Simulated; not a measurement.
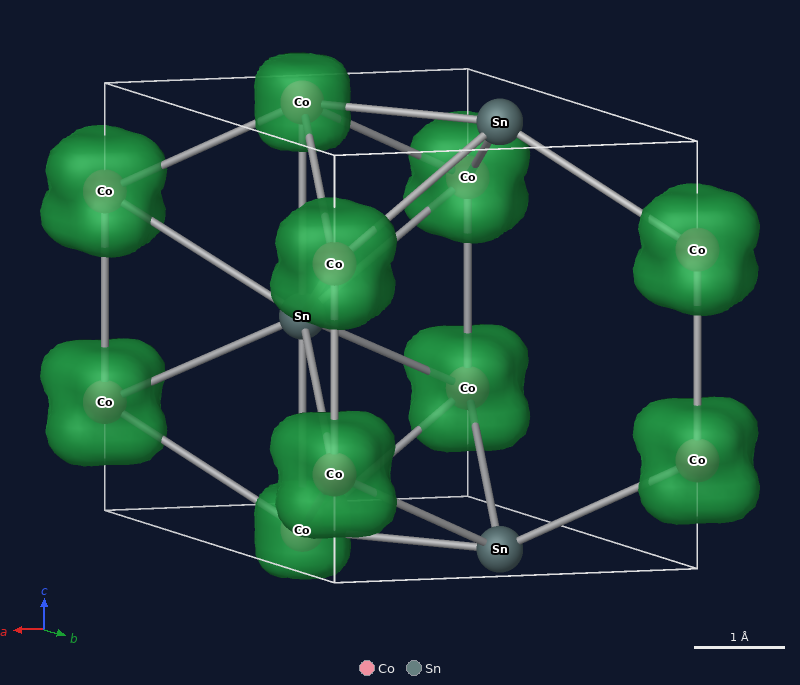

Co3Sn2. Isosurface of the spin density at +0.1 e/Å³ (green), seen at an oblique angle. Sticks mark near contacts.

Space group P-6m2; a cell that goes back to a database of computed crystals (as listed there, or changed since), not necessarily the ambient phase; spin-polarised.

The calculation used DFT LDA, scalar-relativistic, plane waves, PAW.

The density is the valence pseudo-density of a PAW calculation; it isn't the true density close to the nuclei.

Describe the spin distribution.

Answer. The largest spin moments sit on Co: +0.8 μB (×2) and +0.3 μB in one cell of 5 atoms: parallel main moments (a ferromagnetic arrangement) in this solution. The cell of the calculation (5 atoms) carries 1.9 μB of net spin moment.

Run time: the LDA cell relaxation behind this (5 atoms in its input) needed 20 min on one thread of Intel Xeon at 2.5 GHz (Skylake/Cascade Lake), with a peak memory of 0.79 GiB. The host was shared, so the time is rough. The program was a development build.
